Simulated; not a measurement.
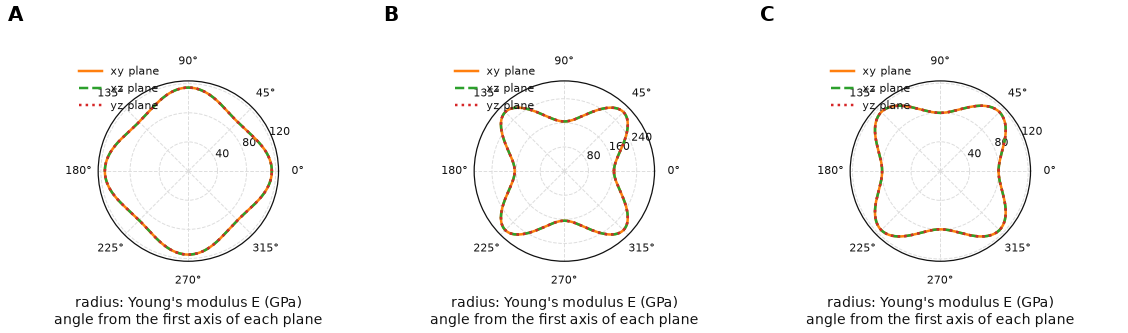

Each panel shows the Young's modulus as a function of direction in the xy, xz and yz planes for one of these solids: BaO, Fm-3m (No. 225), 20.8 Å³/atom; GaAs, F-43m (No. 216), 22.6 Å³/atom; GaN, F-43m (No. 216), 11.4 Å³/atom.

Calculation: all-electron LAPW DFT, no spin polarisation; elastic constants in Voigt order on the axes of the given cell. Level: PBE.

Question: Which panel belongs to which solid?

Answer: A is BaO (E along x, y, z: 115, 115, 115 GPa); B is GaN (E along x, y, z: 165, 165, 165 GPa); C is GaAs (E along x, y, z: 79.5, 79.5, 79.5 GPa).

For BaO, limits of the calculation: cell stressed by over 3 GPa.

For GaAs, limits of the calculation: cell stressed by over 3 GPa.

For GaN, limits of the calculation: cell stressed by over 3 GPa.

Run times: 3 timed runs behind this (PBE elastic-constant; inputs of 2 atoms) took 27 s to 4.5 min of wall time each, on one thread of Arm Neoverse V1 or Intel Xeon at 2.5 GHz (Skylake/Cascade Lake). The hosts were shared, so the times are rough. The program was a development build.
